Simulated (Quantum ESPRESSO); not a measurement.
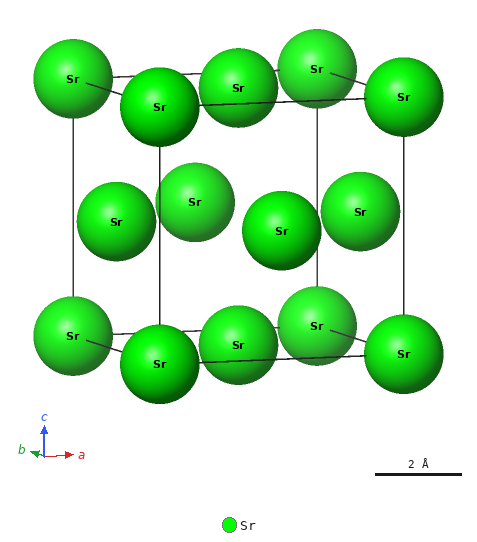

*The structure as given in the input (spheres-only view of the cell 4 times as large as that of the calculation, set on its symmetry axes, seen slightly off an axis). An atom can appear more than once, as a periodic image.*

**Electronic-structure run, with input and output: Sr**

- system: Sr (Fm-3m, 1 atom in the cell)
- method: Kohn-Sham DFT of a periodic cell, PW91, SG15 PBE 1.2, no spin polarisation (Quantum ESPRESSO 7.5)

The structure derives from an entry of the Crystallography Open Database.

### The input
```
&CONTROL
  calculation = 'scf'
  prefix = 'pwscf'
  outdir = './tmp'
  pseudo_dir = './pseudo'
  tprnfor = .true.
  tstress = .true.
  disk_io = 'low'
/
&SYSTEM
  ibrav = 0
  A = 4.30253263
  nat = 1
  ntyp = 1
  ecutwfc = 68
  nbnd = 10
  input_dft = 'pw91'
  occupations = 'smearing'
  smearing = 'fd'
  degauss = 0.00367493
/
&ELECTRONS
  conv_thr = 2d-10
  electron_maxstep = 120
  mixing_beta = 0.5
/
ATOMIC_SPECIES
Sr    87.6200 Sr_ONCV_PBE-1.2.upf
CELL_PARAMETERS alat
   0.0000000000    0.7071067814    0.7071067814
   0.7071067814    0.0000000000    0.7071067814
   0.7071067814    0.7071067814    0.0000000000
ATOMIC_POSITIONS alat
Sr     0.0000000000    0.0000000000    0.0000000000
K_POINTS automatic
8 8 8 0 0 0
```

### File bands.in
```
&CONTROL
  calculation = 'bands'
  prefix = 'pwscf'
  outdir = './tmp'
  pseudo_dir = './pseudo'
  disk_io = 'low'
  verbosity = 'high'
/
&SYSTEM
  ibrav = 0
  A = 4.30253263
  nat = 1
  ntyp = 1
  ecutwfc = 68
  nbnd = 10
  input_dft = 'pw91'
  occupations = 'smearing'
  smearing = 'fd'
  degauss = 0.00367493
/
&ELECTRONS
  conv_thr = 1d-08
  electron_maxstep = 120
  mixing_beta = 0.5
  diago_full_acc = .true.
  startingwfc = 'random'
/
ATOMIC_SPECIES
Sr    87.6200 Sr_ONCV_PBE-1.2.upf
CELL_PARAMETERS alat
   0.0000000000    0.7071067814    0.7071067814
   0.7071067814    0.0000000000    0.7071067814
   0.7071067814    0.7071067814    0.0000000000
ATOMIC_POSITIONS alat
Sr     0.0000000000    0.0000000000    0.0000000000
K_POINTS crystal
60
 0.0000000000  0.0000000000  0.0000000000 1
 0.0625000000  0.0000000000  0.0625000000 1
 0.1250000000  0.0000000000  0.1250000000 1
 0.1875000000  0.0000000000  0.1875000000 1
 0.2500000000  0.0000000000  0.2500000000 1
 0.3125000000  0.0000000000  0.3125000000 1
 0.3750000000  0.0000000000  0.3750000000 1
 0.4375000000  0.0000000000  0.4375000000 1
 0.5000000000  0.0000000000  0.5000000000 1
 0.5000000000  0.0625000000  0.5625000000 1
 0.5000000000  0.1250000000  0.6250000000 1
 0.5000000000  0.1875000000  0.6875000000 1
 0.5000000000  0.2500000000  0.7500000000 1
 0.4375000000  0.3125000000  0.7500000000 1
 0.3750000000  0.3750000000  0.7500000000 1
 0.3375000000  0.3375000000  0.6750000000 1
 0.3000000000  0.3000000000  0.6000000000 1
 0.2625000000  0.2625000000  0.5250000000 1
 0.2250000000  0.2250000000  0.4500000000 1
 0.1875000000  0.1875000000  0.3750000000 1
 0.1500000000  0.1500000000  0.3000000000 1
 0.1125000000  0.1125000000  0.2250000000 1
 0.0750000000  0.0750000000  0.1500000000 1
 0.0375000000  0.0375000000  0.0750000000 1
 0.0000000000  0.0000000000  0.0000000000 1
 0.0625000000  0.0625000000  0.0625000000 1
 0.1250000000  0.1250000000  0.1250000000 1
 0.1875000000  0.1875000000  0.1875000000 1
 0.2500000000  0.2500000000  0.2500000000 1
 0.3125000000  0.3125000000  0.3125000000 1
 0.3750000000  0.3750000000  0.3750000000 1
 0.4375000000  0.4375000000  0.4375000000 1
 0.5000000000  0.5000000000  0.5000000000 1
 0.5250000000  0.4500000000  0.5250000000 1
 0.5500000000  0.4000000000  0.5500000000 1
 0.5750000000  0.3500000000  0.5750000000 1
 0.6000000000  0.3000000000  0.6000000000 1
 0.6250000000  0.2500000000  0.6250000000 1
 0.5833333333  0.2500000000  0.6666666667 1
 0.5416666667  0.2500000000  0.7083333333 1
 0.5000000000  0.2500000000  0.7500000000 1
 0.5000000000  0.2857142857  0.7142857143 1
 0.5000000000  0.3214285714  0.6785714286 1
 0.5000000000  0.3571428571  0.6428571429 1
 0.5000000000  0.3928571429  0.6071428571 1
 0.5000000000  0.4285714286  0.5714285714 1
 0.5000000000  0.4642857143  0.5357142857 1
 0.5000000000  0.5000000000  0.5000000000 1
 0.4821428571  0.4821428571  0.5357142857 1
 0.4642857143  0.4642857143  0.5714285714 1
 0.4464285714  0.4464285714  0.6071428571 1
 0.4285714286  0.4285714286  0.6428571429 1
 0.4107142857  0.4107142857  0.6785714286 1
 0.3928571429  0.3928571429  0.7142857143 1
 0.3750000000  0.3750000000  0.7500000000 1
 0.6250000000  0.2500000000  0.6250000000 1
 0.5937500000  0.1875000000  0.5937500000 1
 0.5625000000  0.1250000000  0.5625000000 1
 0.5312500000  0.0625000000  0.5312500000 1
 0.5000000000  0.0000000000  0.5000000000 1
```

Run on 1 thread of Arm Neoverse V1, 24 GiB of memory available, shared host.

Launch command:
```bash
OMP_NUM_THREADS=1 pw.x -in pw.in > pw.out
OMP_NUM_THREADS=1 pw.x -in bands.in > bands.out
```

### Output
```
This program is part of the open-source Quantum ESPRESSO suite
     for quantum simulation of materials; please cite
         "P. Giannozzi et al., J. Phys.:Condens. Matter 21 395502 (2009);
         "P. Giannozzi et al., J. Phys.:Condens. Matter 29 465901 (2017);
         "P. Giannozzi et al., J. Chem. Phys. 152 154105 (2020);
          URL
     in publications or presentations arising from this work. More details at

     IMPORTANT: XC functional enforced from input :
     Exchange-correlation= PW91
                           (   1   4   2   2   0   0   0)
     Any further DFT definition will be discarded
     Please, verify this is what you really want

     Message from routine setup:
     using ibrav=0 with symmetry is DISCOURAGED, use correct ibrav instead

     G-vector sticks info
     --------------------
     sticks:   dense  smooth     PW     G-vecs:    dense   smooth      PW
     Sum        1237    1237    367                28763    28763    4621

     Using Slab Decomposition

     bravais-lattice index     =            0
     lattice parameter (alat)  =       8.1306  a.u.
     unit-cell volume          =     380.0617 (a.u.)^3
     number of atoms/cell      =            1
     number of atomic types    =            1
     number of electrons       =        10.00
     number of Kohn-Sham states=           10
     kinetic-energy cutoff     =      68.0000  Ry
     charge density cutoff     =     272.0000  Ry
     scf convergence threshold =      2.0E-10
     mixing beta               =       0.5000
     number of iterations used =            8  plain     mixing
     Exchange-correlation= PW91
                           (   1   4   2   2   0   0   0)

     celldm(1)=   8.130608  celldm(2)=   0.000000  celldm(3)=   0.000000
     celldm(4)=   0.000000  celldm(5)=   0.000000  celldm(6)=   0.000000

     crystal axes: (cart. coord. in units of alat)
               a(1) = (   0.000000   0.707107   0.707107 )
               a(2) = (   0.707107   0.000000   0.707107 )
               a(3) = (   0.707107   0.707107   0.000000 )

     reciprocal axes: (cart. coord. in units 2 pi/alat)
               b(1) = ( -0.707107  0.707107  0.707107 )
               b(2) = (  0.707107 -0.707107  0.707107 )
               b(3) = (  0.707107  0.707107 -0.707107 )

     PseudoPot. # 1 for Sr read from file:
     Sr_ONCV_PBE-1.2.upf
     Pseudo is Norm-conserving, Zval = 10.0
     Generated using ONCVPSP code by D. R. Hamann
     Using radial grid of  602 points,  6 beta functions with:
                l(1) =   0
                l(2) =   0
                l(3) =   1
                l(4) =   1
                l(5) =   2
                l(6) =   2

     atomic species   valence    mass     pseudopotential
     Sr               10.00    87.62000     Sr( 1.00)

     48 Sym. Ops., with inversion, found

   Cartesian axes

     site n.     atom                  positions (alat units)
         1        Sr     tau(   1) = (   0.0000000   0.0000000   0.0000000  )

     number of k points=    29  Fermi-Dirac smearing, width (Ry)=  0.0037
                       cart. coord. in units 2pi/alat
        k(    1) = (   0.0000000   0.0000000   0.0000000), wk =   0.0039062
        k(    2) = (   0.0883883   0.0883883  -0.0883883), wk =   0.0312500
        k(    3) = (   0.1767767   0.1767767  -0.1767767), wk =   0.0312500
        k(    4) = (   0.2651650   0.2651650  -0.2651650), wk =   0.0312500
        k(    5) = (  -0.3535534  -0.3535534   0.3535534), wk =   0.0156250
        k(    6) = (   0.1767767   0.0000000   0.0000000), wk =   0.0234375
        k(    7) = (   0.2651650   0.0883883  -0.0883883), wk =   0.0937500
        k(    8) = (   0.3535534   0.1767767  -0.1767767), wk =   0.0937500
        k(    9) = (  -0.2651650  -0.4419417   0.4419417), wk =   0.0937500
        k(   10) = (  -0.1767767  -0.3535534   0.3535534), wk =   0.0937500
        k(   11) = (  -0.0883883  -0.2651650   0.2651650), wk =   0.0937500
        k(   12) = (   0.0000000  -0.1767767   0.1767767), wk =   0.0468750
        k(   13) = (   0.3535534   0.0000000   0.0000000), wk =   0.0234375
        k(   14) = (   0.4419417   0.0883883  -0.0883883), wk =   0.0937500
        k(   15) = (  -0.1767767  -0.5303301   0.5303301), wk =   0.0937500
        k(   16) = (  -0.0883883  -0.4419417   0.4419417), wk =   0.0937500
        k(   17) = (   0.0000000  -0.3535534   0.3535534), wk =   0.0468750
        k(   18) = (   0.5303301   0.0000000   0.0000000), wk =   0.0234375
        k(   19) = (  -0.0883883  -0.6187184   0.6187184), wk =   0.0937500
        k(   20) = (   0.0000000  -0.5303301   0.5303301), wk =   0.0468750
        k(   21) = (  -0.7071068   0.0000000   0.0000000), wk =   0.0117188
        k(   22) = (   0.3535534   0.1767767   0.0000000), wk =   0.0937500
        k(   23) = (  -0.2651650  -0.4419417   0.6187184), wk =   0.1875000
        k(   24) = (  -0.1767767  -0.3535534   0.5303301), wk =   0.0937500
        k(   25) = (  -0.1767767  -0.5303301   0.7071068), wk =   0.0937500
        k(   26) = (  -0.0883883  -0.4419417   0.6187184), wk =   0.1875000
        k(   27) = (   0.0000000  -0.3535534   0.5303301), wk =   0.0937500
        k(   28) = (  -0.7071068   0.1767767   0.0000000), wk =   0.0468750
        k(   29) = (  -0.7071068   0.3535534   0.0000000), wk =   0.0234375

     Dense  grid:    28763 G-vectors     FFT dimensions: (  45,  45,  45)

     Initial potential from superposition of free atoms

     starting charge       9.7192, renormalised to      10.0000
     Starting wfcs are random

     Self-consistent Calculation

     iteration #  1     ecut=    68.00 Ry     beta= 0.50
     Davidson diagonalization with overlap
     ethr =  1.00E-02,  avg # of iterations =  8.8

     Threshold (ethr) on eigenvalues was too large:
     Diagonalizing with lowered threshold

     Davidson diagonalization with overlap
     ethr =  3.55E-04,  avg # of iterations =  2.7

     total energy              =     -62.30001459 Ry
     estimated scf accuracy    <       0.03300407 Ry

     iteration #  2     ecut=    68.00 Ry     beta= 0.50
     Davidson diagonalization with overlap
     ethr =  3.30E-04,  avg # of iterations =  2.3

     total energy              =     -62.30382383 Ry
     estimated scf accuracy    <       0.00167500 Ry

     iteration #  3     ecut=    68.00 Ry     beta= 0.50
     Davidson diagonalization with overlap
     ethr =  1.67E-05,  avg # of iterations =  5.0

     total energy              =     -62.30416784 Ry
     estimated scf accuracy    <       0.00009120 Ry

     iteration #  4     ecut=    68.00 Ry     beta= 0.50
     Davidson diagonalization with overlap
     c_bands:  2 eigenvalues not converged
     ethr =  9.12E-07,  avg # of iterations =  3.7

     total energy              =     -62.30417559 Ry
     estimated scf accuracy    <       0.00000068 Ry

     iteration #  5     ecut=    68.00 Ry     beta= 0.50
     Davidson diagonalization with overlap
     ethr =  6.78E-09,  avg # of iterations =  3.7

     total energy              =     -62.30417589 Ry
     estimated scf accuracy    <       0.00000019 Ry

     iteration #  6     ecut=    68.00 Ry     beta= 0.50
     Davidson diagonalization with overlap
     ethr =  1.92E-09,  avg # of iterations =  1.6

     total energy              =     -62.30417590 Ry
     estimated scf accuracy    <          3.7E-09 Ry

     iteration #  7     ecut=    68.00 Ry     beta= 0.50
     Davidson diagonalization with overlap
     ethr =  3.69E-11,  avg # of iterations =  2.9

     total energy              =     -62.30417590 Ry
     estimated scf accuracy    <          5.4E-10 Ry

     iteration #  8     ecut=    68.00 Ry     beta= 0.50
     Davidson diagonalization with overlap
     ethr =  5.43E-12,  avg # of iterations =  2.1

     End of self-consistent calculation

          k = 0.0000 0.0000 0.0000 (  3647 PWs)   bands (ev):

   -31.8197 -13.7153 -13.7153 -13.7153   1.2506   7.1596   7.1596   7.1596
     8.5777   8.5777

          k = 0.0884 0.0884-0.0884 (  3605 PWs)   bands (ev):

   -31.8179 -13.7422 -13.7189 -13.7189   1.4940   6.8054   7.2629   7.2629
     8.4504   8.4504

          k = 0.1768 0.1768-0.1768 (  3602 PWs)   bands (ev):

   -31.8136 -13.8061 -13.7277 -13.7277   2.1722   6.1017   7.3060   7.3060
     8.5301   8.5301

          k = 0.2652 0.2652-0.2652 (  3609 PWs)   bands (ev):

   -31.8092 -13.8687 -13.7365 -13.7365   3.1065   5.3823   7.1086   7.1086
     9.1509   9.1509

          k =-0.3536-0.3536 0.3536 (  3600 PWs)   bands (ev):

   -31.8074 -13.8944 -13.7401 -13.7401   3.7464   4.8979   7.0067   7.0067
     9.5884   9.5884

          k = 0.1768 0.0000 0.0000 (  3615 PWs)   bands (ev):

   -31.8173 -13.7414 -13.7249 -13.7249   1.5746   6.7245   7.3172   7.3172
     8.0367   8.7029

          k = 0.2652 0.0884-0.0884 (  3609 PWs)   bands (ev):

   -31.8138 -13.7887 -13.7354 -13.7327   2.1086   6.2208   7.2296   7.4548
     7.9392   8.8472

          k = 0.3536 0.1768-0.1768 (  3596 PWs)   bands (ev):

   -31.8095 -13.8482 -13.7447 -13.7441   2.9770   5.5961   6.8276   7.3553
     8.6157   9.3179

          k =-0.2652-0.4419 0.4419 (  3602 PWs)   bands (ev):

   -31.8068 -13.8833 -13.7560 -13.7461   3.8640   4.9652   6.6676   7.2043
     9.3990   9.6122

          k =-0.1768-0.3536 0.3536 (  3609 PWs)   bands (ev):

   -31.8074 -13.8749 -13.7595 -13.7401   3.6101   5.1810   6.6677   7.2243
     9.0357   9.7407

          k =-0.0884-0.2652 0.2652 (  3605 PWs)   bands (ev):

   -31.8109 -13.8287 -13.7521 -13.7297   2.6645   5.8511   6.8695   7.4565
     8.2252   9.2384

          k = 0.0000-0.1768 0.1768 (  3601 PWs)   bands (ev):

   -31.8153 -13.7735 -13.7354 -13.7209   1.8839   6.4255   7.1853   7.4926
     8.0188   8.7051

          k = 0.3536 0.0000 0.0000 (  3591 PWs)   bands (ev):

   -31.8115 -13.8024 -13.7482 -13.7482   2.4689   5.9696   6.9387   7.8126
     7.8126   9.0329

          k = 0.4419 0.0884-0.0884 (  3589 PWs)   bands (ev):

   -31.8080 -13.8403 -13.7637 -13.7586   3.1800   5.6172   6.3831   7.9487
     8.3991   9.4022

          k =-0.1768-0.5303 0.5303 (  3595 PWs)   bands (ev):

   -31.8053 -13.8638 -13.7867 -13.7605   4.0868   5.1696   6.0941   7.7796
     9.0094   9.6770

          k =-0.0884-0.4419 0.4419 (  3597 PWs)   bands (ev):

   -31.8051 -13.8589 -13.8042 -13.7529   4.4036   5.0652   5.9417   7.6407
     9.0911   9.0953

          k = 0.0000-0.3536 0.3536 (  3599 PWs)   bands (ev):

   -31.8074 -13.8438 -13.7906 -13.7402   3.4965   5.6912   6.0730   7.6160
     8.3803   9.8011

          k = 0.5303 0.0000 0.0000 (  3599 PWs)   bands (ev):

   -31.8057 -13.8606 -13.7713 -13.7713   3.6284   5.4144   6.0953   8.6856
     8.6856   9.4141

          k =-0.0884-0.6187 0.6187 (  3591 PWs)   bands (ev):

   -31.8039 -13.8721 -13.7888 -13.7749   4.2136   5.2741   5.8450   8.6782
     9.1346   9.7525

          k = 0.0000-0.5303 0.5303 (  3580 PWs)   bands (ev):

   -31.8037 -13.8548 -13.8191 -13.7673   4.7770   5.0870   5.6643   8.2001
     8.5930   9.4107

          k =-0.7071 0.0000 0.0000 (  3572 PWs)   bands (ev):

   -31.8033 -13.8840 -13.7809 -13.7809   4.2408   5.2180   5.8581   9.5923
     9.8825   9.8833

          k = 0.3536 0.1768 0.0000 (  3598 PWs)   bands (ev):

   -31.8103 -13.8217 -13.7607 -13.7389   2.7431   5.8762   6.6603   7.7795
     7.9693   9.3019

          k =-0.2652-0.4419 0.6187 (  3594 PWs)   bands (ev):

   -31.8068 -13.8554 -13.7805 -13.7494   3.6489   5.4309   6.2212   7.5763
     8.6819   9.8062

          k =-0.1768-0.3536 0.5303 (  3600 PWs)   bands (ev):

   -31.8053 -13.8698 -13.7867 -13.7550   4.4022   4.8674   6.1817   7.4528
     9.0637   9.8394

          k =-0.1768-0.5303 0.7071 (  3603 PWs)   bands (ev):

   -31.8054 -13.8572 -13.7858 -13.7676   3.8866   5.4418   5.9344   8.0743
     8.7962   9.8384

          k =-0.0884-0.4419 0.6187 (  3600 PWs)   bands (ev):

   -31.8039 -13.8534 -13.8120 -13.7716   4.6825   5.1727   5.7201   7.5912
     9.0990   9.8968

          k = 0.0000-0.3536 0.5303 (  3589 PWs)   bands (ev):

   -31.8045 -13.8438 -13.8204 -13.7625   4.4993   5.4518   5.5350   7.5765
     9.0521   9.2692

          k =-0.7071 0.1768 0.0000 (  3596 PWs)   bands (ev):

   -31.8033 -13.8690 -13.7961 -13.7817   4.5209   5.2830   5.7282   8.0347
     9.8862  10.0255

          k =-0.7071 0.3536 0.0000 (  3636 PWs)   bands (ev):

   -31.8033 -13.8327 -13.8327 -13.7825   4.9379   5.4746   5.4746   7.0271
     9.8875  10.0394

     the Fermi energy is     4.8319 ev

!    total energy              =     -62.30417590 Ry
     estimated scf accuracy    <          6.8E-12 Ry
     smearing contrib. (-TS)   =      -0.00063387 Ry
     internal energy E=F+TS    =     -62.30354203 Ry

     The total energy is F=E-TS. E is the sum of the following terms:
     one-electron contribution =     -28.59447613 Ry
     hartree contribution      =      14.77174315 Ry
     xc contribution           =      -8.60695291 Ry
     ewald contribution        =     -39.87385615 Ry

     convergence has been achieved in   8 iterations

     Forces acting on atoms (cartesian axes, Ry/au):

     atom    1 type  1   force =     0.00000000    0.00000000    0.00000000

     Total force =     0.000000     Total SCF correction =     0.000000

     Computing stress (Cartesian axis) and pressure

          total   stress  (Ry/bohr**3)                   (kbar)     P=       -4.35
  -0.00002960   0.00000000   0.00000000           -4.35        0.00        0.00
   0.00000000  -0.00002960   0.00000000            0.00       -4.35        0.00
   0.00000000   0.00000000  -0.00002960            0.00        0.00       -4.35

=------------------------------------------------------------------------------=
   JOB DONE.
=------------------------------------------------------------------------------=
```

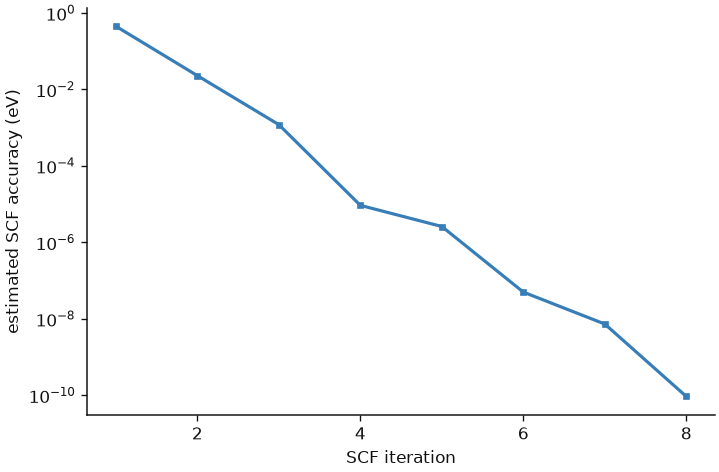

*Convergence of the self-consistent field: estimated SCF accuracy against the iteration.*

The field takes 8 iterations in all.

### Summary

| quantity | value |
| --- | --- |
| outcome | converged |
| space group (tolerance 0.01 Å) | Fm-3m (225) |
| electrons treated | 10 |
| free energy | −847.6915 eV |
| Fermi energy | 4.832 eV |
| gap on the k-point mesh | none (metallic) |
| pressure | −0.44 GPa |
| largest force (length of the vector) | under 0.001 eV/Å |
| wall time | 54 s |
| peak memory | 0.1 GiB |

### Notes

Further notes kept with the run: potentials made for another functional. Points of doubt noted for this run: potentials made for another functional.
